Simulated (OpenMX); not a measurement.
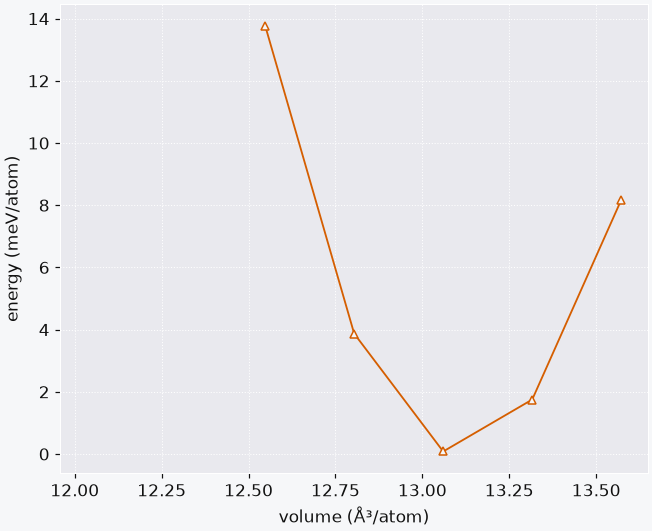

The plot gives the computed energy against volume for CoSi₂, space group Fm-3m (No. 225).

Cell as given: a = 3.787 Å, b = 3.787 Å, c = 3.787 Å, α = 60.00°, β = 60.00°, γ = 60.00°; 3 atoms.

Calculation (OpenMX 3.8.5): DFT in numerical atomic orbitals with pseudopotentials, collinear spins; energies at scaled volumes of the given cell, shape and fractions fixed, counted from the fit's minimum, third-order Birch-Murnaghan fit. Level: PBE, collinear spin.

k mesh 9×9×9; occupations Fermi–Dirac; smearing width 0.05 eV; potentials OpenMX 2013 PBE set; program settings basis quick, basis files Co Co6.0H-s2p2d1, basis files Si Si7.0-s2p1d1, grid cutoff 6802.85 eV, grid points 42-42-42.

The points at volume 12.04 Å³/atom and 12.29 Å³/atom are left out of the plot. What values does the calculation give there?

```tsv
volume (Å³/atom)	energy (meV/atom)
12.04	54.57
12.29	30.39
```

Note: one d function on a transition metal.

Timing: 7 of the runs behind this (PBE single point; inputs of 3 atoms) took 2.2 to 2.7 min of wall time each (median 2.4 min), on one thread of Arm Neoverse V2. Launch command: `openmx CoSi2.dat -nt 1 > CoSi2.std`. The hosts were shared, so the times are rough.
